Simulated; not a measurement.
# A series of single points on CoO

System: CoO (R3m, 2 atoms in the cell).
Method: Kohn-Sham DFT of a periodic cell, PBEsol, all-electron LAPW, scalar-relativistic, spin-polarised.

The 7 runs differ only in the geometry, by an even scaling of the cell at fixed fractional positions. The structure derives from a Materials Project entry.

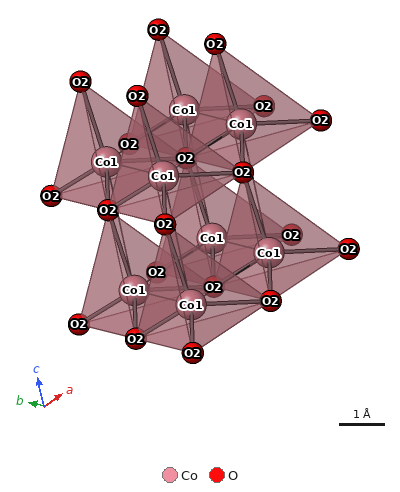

Figure 1. The structure of run 4 (polyhedral view of the cell of the calculation, seen slightly off an axis; polyhedra are completed across the faces of the cell; atoms are numbered from 1 in the order of the input). An atom can appear more than once, as a periodic image.

**Input of run 4**
```yaml
crystal:
  lattice:
    - [1.6022198417, 0.9250420569, 2.5664708903]
    - [-1.6022198417, 0.9250420569, 2.5664708903]
    - [0.0, -1.8500841138, 2.5664708903]
  atoms:
    - { symbol: Co, position: [0.99897832, 0.99897832, 0.99897832], spin: 2.0 }
    - { symbol: O, position: [0.75102103, 0.75102103, 0.75102103] }
kpoints:
  mp_grid: { grid: [10, 10, 10] }
scf:
  occupations: { method: fermi_dirac, width: 0.05 }
hamiltonian:
  xc: pbesol
  pseudopotentials: { kind: all_electron, lapw: { basis_error: 0.001 } }
magnetization:
  spin_polarized: true
output:
  forces: true
  stress: true
  eigenvalues: true
```

Command:
```bash
dft run input.yaml --threads 2 --pin off --max-ram 6144MiB --backend cpu --events-out ev --progress --plain --runs-dir out
```

Run 2 differs from it as follows:
```diff
-    - [1.6022198417, 0.9250420569, 2.5664708903]
-    - [-1.6022198417, 0.9250420569, 2.5664708903]
-    - [0.0, -1.8500841138, 2.5664708903]
+    - [1.5805655677, 0.912539956, 2.5317845992]
+    - [-1.5805655677, 0.912539956, 2.5317845992]
+    - [0.0, -1.825079912, 2.5317845992]
```

**Results, with one run withheld**

```csv
run,volume per atom (Å³),"free energy per atom, from the lowest run given (meV)",pressure (GPa)
1,10.727,0.00,−1.98
2,10.955,?,?
3,11.183,11.03,−5.81
4,11.411,20.75,−7.86
5,11.640,33.38,−9.87
6,11.868,48.84,−11.81
7,12.096,66.98,−13.63
```

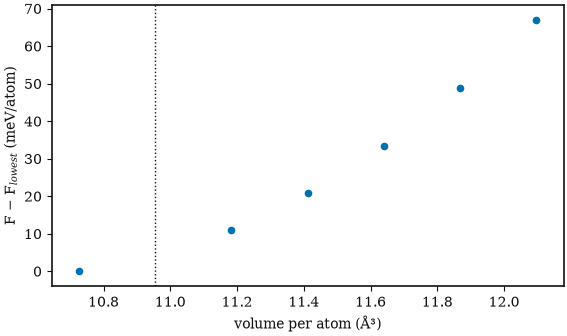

Figure 2. Free energy per atom of the runs given; the dotted line marks run 2.

Fit the runs given and predict run 2.

A cubic polynomial in V^(−2/3) (the Birch–Murnaghan form), fitted to the 6 runs given, misses them by at most 0.03 meV per atom. With x = V^(−2/3) − 0.19659 Å⁻², it reads F = 23.873 − 4579.9 x + 2.3818e+05 x² − 2.6607e+06 x³ (meV per atom). At run 2 it gives 4.11 meV per atom, and the run itself gives 4.16. The slope of the fit gives a pressure −dF/dV of −3.86 GPa there, and the run prints −3.86 GPa. The fit has no minimum inside this range.

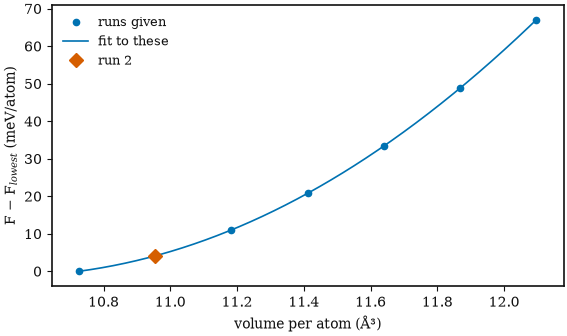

Figure 3. The fit and the withheld run.

**Output, shortened to warnings, some set-up lines, iterations and results (run 2)**
```
Basis set: ecut = 468.76322885026804 eV, 531 PW (Γ), exchange–correlation at level 2
Symmetry: 6 space group operations
k-points: 116 of 1000 (time reversal used)
Initial density: superposition of atomic densities (chi_scale 0.1, normalization cell, long waves kept (reshape's long-wave potential 0.00 eV rms))
[...]
SCF iter   1: F=—  HF=-39925.907549 eV  |F-HF|=—  |Δ(HF+E_count)|=         —  Δρ=6.74e-2 (↑6.74e-2 ↓5.93e-2)  dr2=2.30e0  dr2_m=3.59e-1  M=2.998 μB ∫|m|=3.002 μB  β_m=0.30  …
SCF iter   2: F=—  HF=-39925.043590 eV  |F-HF|=—  |Δ(HF+E_count)|=   8.64e-1  Δρ=3.49e-2 (↑3.49e-2 ↓2.29e-2)  dr2=5.37e-1  dr2_m=8.13e-2  M=2.779 μB ∫|m|=2.781 μB  β_m=0.40  …
SCF iter   3: F=—  HF=-39924.955802 eV  |F-HF|=—  |Δ(HF+E_count)|=   8.78e-2  Δρ=1.31e-2 (↑1.31e-2 ↓9.03e-3)  dr2=9.77e-2  dr2_m=8.19e-3  M=2.662 μB ∫|m|=2.666 μB  β_m=0.48  …
SCF iter   4: F=—  HF=-39924.954710 eV  |F-HF|=—  |Δ(HF+E_count)|=         —  Δρ=8.46e-3 (↑3.41e-3 ↓8.46e-3)  dr2=1.51e-2  dr2_m=4.70e-3  M=2.580 μB ∫|m|=2.586 μB  β_m=0.48  …
SCF iter   5: F=—  HF=-39924.964635 eV  |F-HF|=—  |Δ(HF+E_count)|=   9.93e-3  Δρ=4.02e-3 (↑4.02e-3 ↓2.39e-3)  dr2=7.44e-3  dr2_m=6.71e-4  M=2.615 μB ∫|m|=2.621 μB  β_m=0.44  …
SCF iter   6: F=—  HF=-39924.959529 eV  |F-HF|=—  |Δ(HF+E_count)|=   5.11e-3  Δρ=3.23e-3 (↑1.54e-3 ↓3.23e-3)  dr2=1.35e-3  dr2_m=9.31e-4  M=2.583 μB ∫|m|=2.590 μB  β_m=0.58  …
SCF iter   7: F=—  HF=-39924.961592 eV  |F-HF|=—  |Δ(HF+E_count)|=   2.06e-3  Δρ=1.65e-3 (↑6.83e-4 ↓1.65e-3)  dr2=3.41e-4  dr2_m=2.31e-4  M=2.572 μB ∫|m|=2.579 μB  β_m=0.79  …
SCF iter   8: F=—  HF=-39924.962085 eV  |F-HF|=—  |Δ(HF+E_count)|=   4.93e-4  Δρ=3.28e-4 (↑1.45e-4 ↓3.28e-4)  dr2=2.50e-5  dr2_m=7.59e-6  M=2.565 μB ∫|m|=2.571 μB  β_m=0.76  …
SCF iter   9: F=—  HF=-39924.962093 eV  |F-HF|=—  |Δ(HF+E_count)|=   8.28e-6  Δρ=1.28e-4 (↑1.18e-4 ↓1.28e-4)  dr2=3.39e-6  dr2_m=2.09e-6  M=2.562 μB ∫|m|=2.568 μB  β_m=0.65  …
SCF iter  10: F=—  HF=-39924.962093 eV  |F-HF|=—  |Δ(HF+E_count)|=   4.45e-7  Δρ=3.49e-5 (↑2.60e-5 ↓3.49e-5)  dr2=2.47e-7  dr2_m=1.27e-7  M=2.562 μB ∫|m|=2.568 μB  β_m=0.83  …
SCF iter  11: F=—  HF=-39924.962093 eV  |F-HF|=—  |Δ(HF+E_count)|=   1.15e-7  Δρ=7.60e-6 (↑3.53e-6 ↓7.60e-6)  dr2=1.69e-8  dr2_m=2.90e-9  M=2.562 μB ∫|m|=2.568 μB  β_m=0.91  …
SCF iter  12: F=-39924.962093 eV  HF=-39924.962093 eV  |F-HF|=6.55e-11  |Δ(HF+E_count)|=   1.12e-8  Δρ=5.91e-7 (↑4.56e-7 ↓5.91e-7)  dr2=2.80e-11  dr2_m=4.89e-11  M=2.562 μB …
SCF 1 converged in 12 iterations: F = -39924.962093 eV  dr2 = 2.80e-11
SCF converged after 12 iterations
Magnetization: 2.5616 μB (13.7808 up, 11.2192 down)
Absolute magnetization: 2.5678 μB (∫|ρ↑−ρ↓|)
Spin contamination: 0.0137 ħ² per cell (⟨S²⟩ above its minimum at these occupations)
Per-site moments (μB) at R_I (Å): [(2.1862328395099375, 1.0363666577750463), (0.27477773856165744, 0.8469566584053536)]
Free energy (F): -39924.962093 eV
Harris-Foulkes:  -39924.962093 eV  (|F-HF|=6.55e-11)
Internal energy: -39924.940167 eV  (E = F + TS)
E sigma→0 (E₀):  -39924.951130 eV
Entropy (-TS):   -0.021926 eV (-10.963 meV/atom)
Fermi energy:    11.822171 eV
--- Per-component energies (eV) ---
  E_band       = -1339.039486
  E_kinetic    = 40478.437105
  E_xc         = -1815.840097
  E_electrostatic = -78587.537175  (all electrons and nuclei)
  E_smearing   = -0.021926  (= −TS)
  E_closure    = 0.000000  (closes the sum)
  E_atoms      = -39909.458948  (free atoms, spherical and without spin; not in F)
  Σ components = -39924.962093   (vs F -39924.962093, Δ=0.00e0)
  Basis errors (estimates in eV, not in F): energy 4.5e-4 per atom: plane waves 4.1e-4 (2.5e-4 summed), levels above the bands 1.6e-125, relativity 5.3e-8, radial functions 4.6e-5, core shells 2.6e-7; eigenvalues (radial functions only) 1.4e-5; not estimated: angular momenta, meshes, grids; target …
--- Forces (eV/Å), atoms counted from 1 ---
  atom   1  Co     0.00000000     0.00000000     0.24824050
  atom   2  O     -0.00000000    -0.00000000    -0.24823782
  max |Σ_I F_I| component: 2.68e-6 eV/Å
--- Stress (GPa, compression-positive) ---
       -5.677009       0.000000       0.000000
        0.000000      -5.677009      -0.000000
        0.000000      -0.000000      -0.214981
  P = ⅓ Tr σ = -3.8563 GPa (-38.563 kbar)
```

Timing: 7 timed runs behind this (PBEsol single point; inputs of 2 atoms) took 57 to 59 s of wall time each (median 58 s), on 2 threads of Arm Neoverse V1. The hosts were shared, and the program was a development build.
